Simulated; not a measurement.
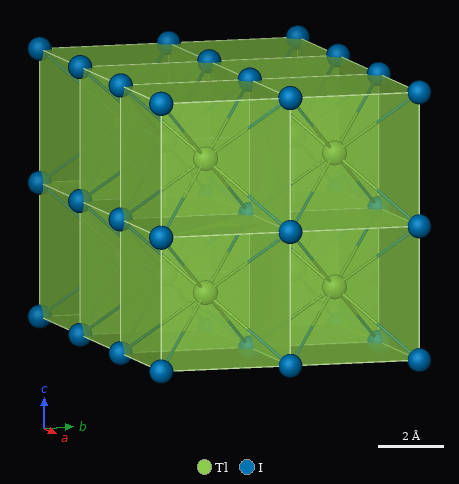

Reference structure: a crystal of TlI (set up in Pm-3m). Style: polyhedral. Shown: the cell of the calculation, repeated 2 × 1 × 1 with one cell outlined, slightly off an axis.

Theory: DFT, LDA, all-electron PAW with datasets made for the crystal, scalar-relativistic. Set-up: plane-wave cutoff 240 eV; k-point mesh 6 × 6 × 6; occupations fermi dirac; smearing width 0.03 eV; no spin polarisation.

The variant: The cell is strained by −1.0 % along c and none across it (volume −1.0 %), the atoms keeping their fractional coordinates. No relaxation follows.

Input file:
```yaml
crystal:
  lattice:
    - [4.198, 0.0, 0.0]
    - [0.0, 4.198, 0.0]
    - [0.0, 0.0, 4.15602]
  atoms:
    - { symbol: Tl, position: [0.0, 0.0, 0.0] }
    - { symbol: I, position: [0.5, 0.5, 0.5] }
kpoints:
  mp_grid: { grid: [6, 6, 6] }
scf:
  occupations: { method: fermi_dirac, width: 0.03 }
hamiltonian:
  xc: lda
  pseudopotentials: { kind: all_electron, datasets: crystal }
output:
  forces: true
  stress: true
  eigenvalues: true
  efg: { contact_densities: true }
```

Run as
```bash
dft run input.yaml --threads 1 --pin off --max-ram 3072MiB --backend cpu --events-out ev --progress --plain --runs-dir out
```

> Predict the response.

The energy falls by 4.5 meV per atom. The pressure goes from −2.1 to −2.0 GPa. The principal stresses (compression positive) are −1.8 GPa along c and −2.0 GPa across it. All forces vanish by symmetry. The gap on the k-mesh goes from 1.47 to 1.40 eV. Some distances before and after: I–Tl 3.636 → 3.623 Å. The space group (tolerance 0.01 Å) goes from Pm-3m (No. 221) to P4/mmm (No. 123).

Of two timed runs behind this (inputs of 2 atoms), the shorter needed 6.3 s of wall time and the longer 10 s, on one thread of Arm Neoverse V2. The hosts were shared, so the times are rough. The program was a development build.
